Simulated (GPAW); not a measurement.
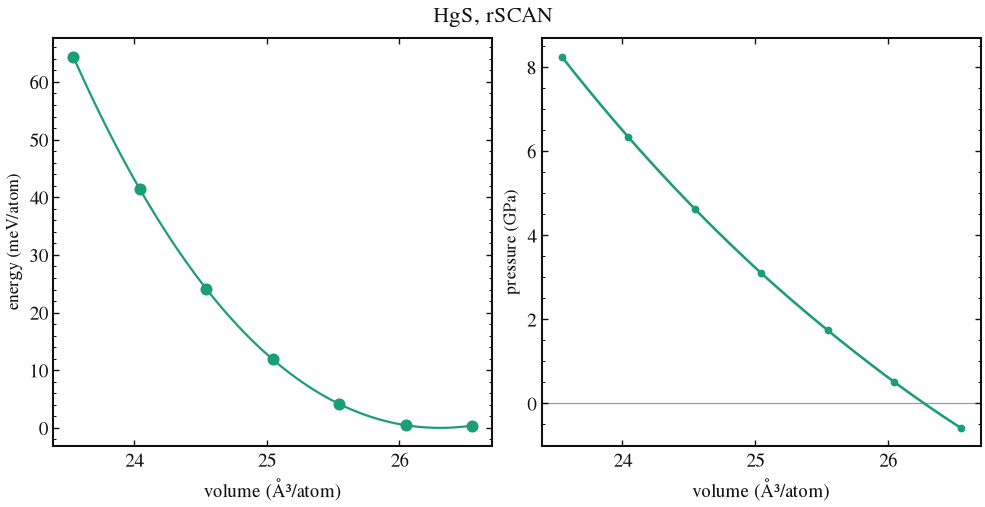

How it was computed, with GPAW 26.7.0: PAW DFT in plane waves, on a grid or in atomic orbitals, no spin polarisation; energies at scaled volumes of the given cell, shape and fractions fixed, counted from the fit's minimum, third-order Birch-Murnaghan fit. Level: rSCAN.

```csv
setting,value
k mesh,6×6×6
occupations,Fermi–Dirac
smearing width,0.05 eV
potentials,GPAW PAW data sets (gpaw data 1.2.1)
wave cutoff,600 eV
program settings,basis pw
```

Cell as given: a = 4.138 Å, b = 4.138 Å, c = 4.138 Å, α = 60.00°, β = 60.00°, γ = 60.00°; 2 atoms.

Figure. Energy and pressure against volume for HgS, space group F-43m (No. 216).

A third-order Birch–Murnaghan fit gives V0 = 26.31 Å³/atom, B0 = 57.4 GPa and B′ = 4.8. The energy falls from 64.39 meV/atom at volume 23.54 Å³/atom to 0.39 meV/atom at 26.55 Å³/atom. The pressure falls from 8.25 GPa at volume 23.54 Å³/atom to −0.58 GPa at 26.55 Å³/atom, and changes sign near 26.28 Å³/atom.

Limits of the calculation: the fit and the printed pressures don't fully agree, or the minimum lies near the end of the range; spin-orbit coupling left out, heavy elements.

Run time: the rSCAN equation of state behind this (2 atoms in its input) took 3.1 min (wall time) on one thread of Arm Neoverse V2. The host was shared with other jobs.
